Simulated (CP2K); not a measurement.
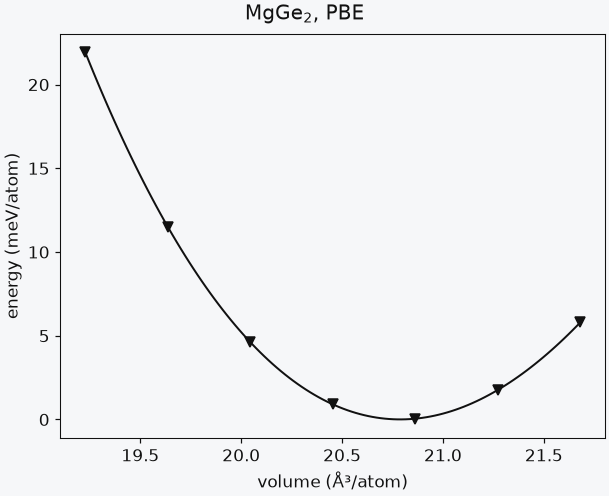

The figure shows the energy against volume for MgGe₂, space group C2/m (No. 12).

Starting cell:
```
CELL_PARAMETERS angstrom
5.82312 0.00000 0.00000
4.64783 3.50805 0.00000
-3.05095 -1.02215 6.00777
ATOMIC_POSITIONS crystal
Ge 0.52923 0.52923 0.29362
Ge 0.47077 0.47077 0.70638
Ge 0.88039 0.88039 0.98544
Ge 0.11961 0.11961 0.01456
Mg 0.81529 0.81529 0.34925
Mg 0.18471 0.18471 0.65075
```

How it was computed, with CP2K 2026.2: DFT in Gaussian orbitals with a plane-wave density, no spin polarisation; energies at scaled volumes of the given cell, shape and fractions fixed, counted from the fit's minimum, third-order Birch-Murnaghan fit. Level: PBE.

k mesh 8×8×5; occupations Fermi–Dirac; smearing width 0.05 eV; potentials GTH PBE with UZH TZVP basis; density cutoff 19050 eV; program settings ngrids 4, rel cutoff ry 60, cutoff ry 1400, basis sets Ge TZVP-MOLOPT-PBE-GTH-q4, basis sets Mg TZVP-MOLOPT-PBE-GTH-q10.

From this curve and the settings, what does the calculation give for the pressure at the same points?

The pressure falls from 4.83 GPa at volume 19.23 Å³/atom to −2.01 GPa at 21.68 Å³/atom, and changes sign near 20.79 Å³/atom.

```json
{"volume (Å³/atom)": "19.23", "pressure (GPa)": "4.83"}
{"volume (Å³/atom)": "19.64", "pressure (GPa)": "3.37"}
{"volume (Å³/atom)": "20.05", "pressure (GPa)": "2.06"}
{"volume (Å³/atom)": "20.45", "pressure (GPa)": "0.87"}
{"volume (Å³/atom)": "20.86", "pressure (GPa)": "-0.19"}
{"volume (Å³/atom)": "21.27", "pressure (GPa)": "-1.14"}
{"volume (Å³/atom)": "21.68", "pressure (GPa)": "-2.01"}
```

Note: the atomic fractions, and in a volume scan the shape, are frozen while scaling, which makes layered, chain and framework solids too stiff.

Timing: the PBE equation of state behind this (6 atoms in its input) took 25 min of wall time on one thread of AMD EPYC 7R43 (Zen 3). The host was shared, so the time is rough.
